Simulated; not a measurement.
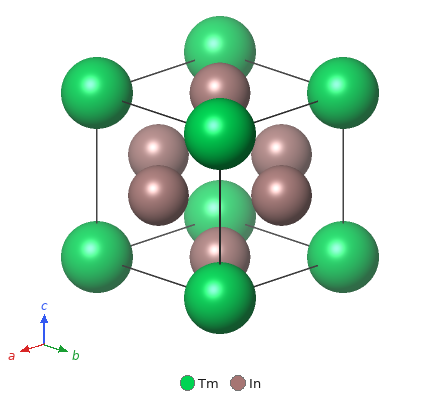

TmIn₃ (Pm-3m, No. 221): the input geometry of a calculation.

```yaml
crystal:
  lattice:
    - [4.45500, 0.00000, 0.00000]
    - [0.00000, 4.45500, 0.00000]
    - [0.00000, 0.00000, 4.45500]
  atoms:
    - { symbol: Tm, position: [0.00000, 0.00000, 0.00000] }
    - { symbol: In, position: [0.00000, 0.50000, 0.50000] }
    - { symbol: In, position: [0.50000, 0.00000, 0.50000] }
    - { symbol: In, position: [0.50000, 0.50000, 0.00000] }
```

Q: What will a Z-contrast image along [221] show? Simulation: incoherent imaging, intensity Z^1.6 per atom, probe width 0.55 Å, thin sample. The probe carries 25 % of its weight in a tail 2.5 times as wide. Shot noise was added.

A: The columns repeat on a centred rectangular net of 2.10 × 6.30 Å (plane group c2mm). The brightest columns hold 1 Tm per repeat; in falling brightness follow 1 In (about 55 %). Brightness is counted from the darkest point of the image. The shortest distance between visible columns is 1.05 Å in projection. Along the beam the structure repeats every 13.36 Å (by the cell; the image doesn't show it).

```
column  atoms along the beam per repeat  peak brightness
    Tm                             1 Tm            100 %
    In                             1 In             55 %
```

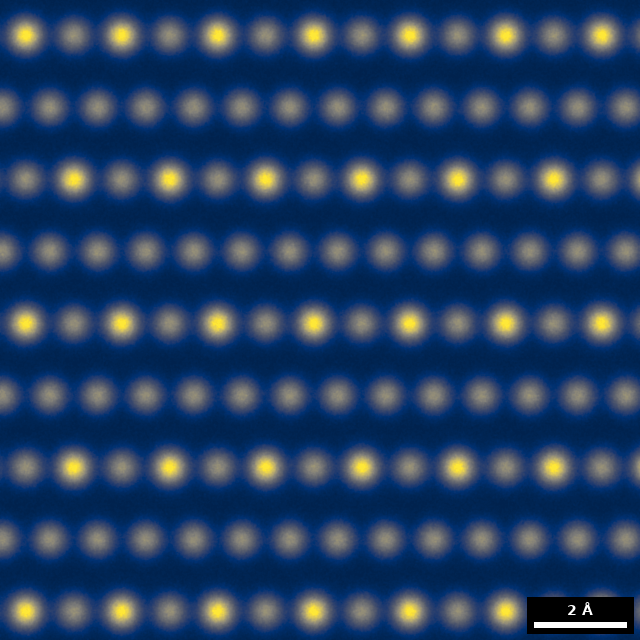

The simulated image.

The run behind this (4 atoms in its input) took 13 s (wall time) on 2 threads (processor not recorded). The program was a development build.
